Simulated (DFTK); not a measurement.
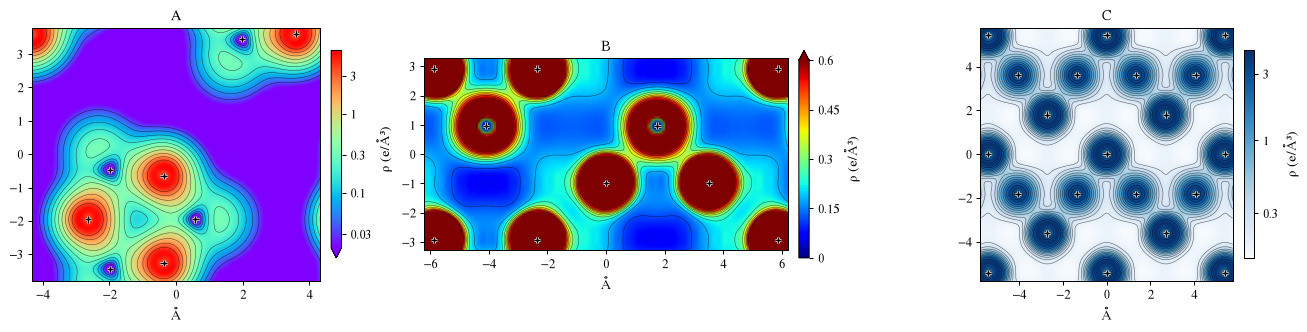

The valence electron density of 3 systems, each on a plane through atoms (crosses mark nuclei in the plane).

Level of theory: Kohn-Sham DFT of a periodic cell, PBEsol, dojo.nc.sr.PBEsol.v0_4_1.standard.upf (DFTK 0.8.2).

System 1: Hf$_{2}$S, the (110) plane of the conventional cell. Space group P6₃/mmc; a cell that goes back to a database of computed crystals (as listed there, or changed since), not necessarily the ambient phase; computed pressure about −3 GPa in this cell.

System 2: SiO$_{2}$, the (001) plane of the conventional cell. Space group R32; a cell that goes back to a database of computed crystals (as listed there, or changed since), not necessarily the ambient phase.

```xyz
27
Lattice="7.9511 0.0000 0.0000 -3.9756 6.8859 0.0000 0.0000 0.0000 7.8496" Properties=species:S:1:pos:R:3 pbc="T T T"
Si   -0.8575    3.1055    1.3083
Si    3.1182    5.4008    3.9248
Si    3.1182    0.8102    6.5413
Si   -0.8575    6.0757    1.3083
Si   -0.8574    1.4851    3.9248
Si    3.1182    3.7804    6.5413
Si    1.7148    4.5906    1.3083
Si    1.7148    0.0000    3.9248
Si    5.6904    2.2953    6.5413
O     2.6519    0.0000    0.0000
O    -1.3237    2.2953    2.6165
O     2.6518    4.5906    5.2331
O     2.6496    4.5893    0.0000
O    -1.3259    6.8846    2.6165
O     6.6252    2.2940    5.2331
O    -1.3259    2.2966    0.0000
O     2.6497    4.5919    2.6165
O     2.6496    0.0013    5.2331
O     0.7574    5.9024    1.3083
O     0.7574    1.3118    3.9248
O     4.7330    3.6072    6.5413
O     0.7574    3.2787    1.3083
O    -3.2182    5.5741    3.9248
O     4.7330    0.9834    6.5413
O    -1.5148    4.5906    1.3083
O     6.4364    0.0000    3.9248
O     2.4608    2.2953    6.5413
```

System 3: HfN, the (110) plane of the conventional cell. Space group P6₃/mmc; a cell that goes back to a database of computed crystals (as listed there, or changed since), not necessarily the ambient phase; computed pressure about −3 GPa in this cell.

```yaml
crystal:
  lattice:
    - [3.13391, 0.00000, 0.00000]
    - [-1.56695, 2.71404, 0.00000]
    - [0.00000, 0.00000, 5.41677]
  atoms:
    - { symbol: Hf, position: [0.33333, 0.66667, 0.25000] }
    - { symbol: Hf, position: [0.66667, 0.33333, 0.75000] }
    - { symbol: N, position: [0.00000, 0.00000, 0.50000] }
    - { symbol: N, position: [0.00000, 0.00000, 0.00000] }
```

**Match each panel to its system.**

Panel A is system 2, SiO$_{2}$: the plane holds Si and O. Si–O (1.62 Å): the density is about 1.2 e/Å³ at the midpoint. Panel B is system 1, Hf$_{2}$S: the plane holds Hf and S. Hf–S (2.62 Å): ρ at the midpoint is about 0.35 e/Å³. Panel C is system 3, HfN: the plane holds Hf and N. Hf–N (2.26 Å): ρ is about 0.48 e/Å³ halfway.

Time and hardware: 3 timed runs behind this (PBEsol single point; inputs of 4 to 9 atoms) took 3.2 to 27 min of wall time each, on one thread of various Intel Xeon processors. Launch command: `julia --threads=1 run.jl`. The hosts were shared with other jobs.
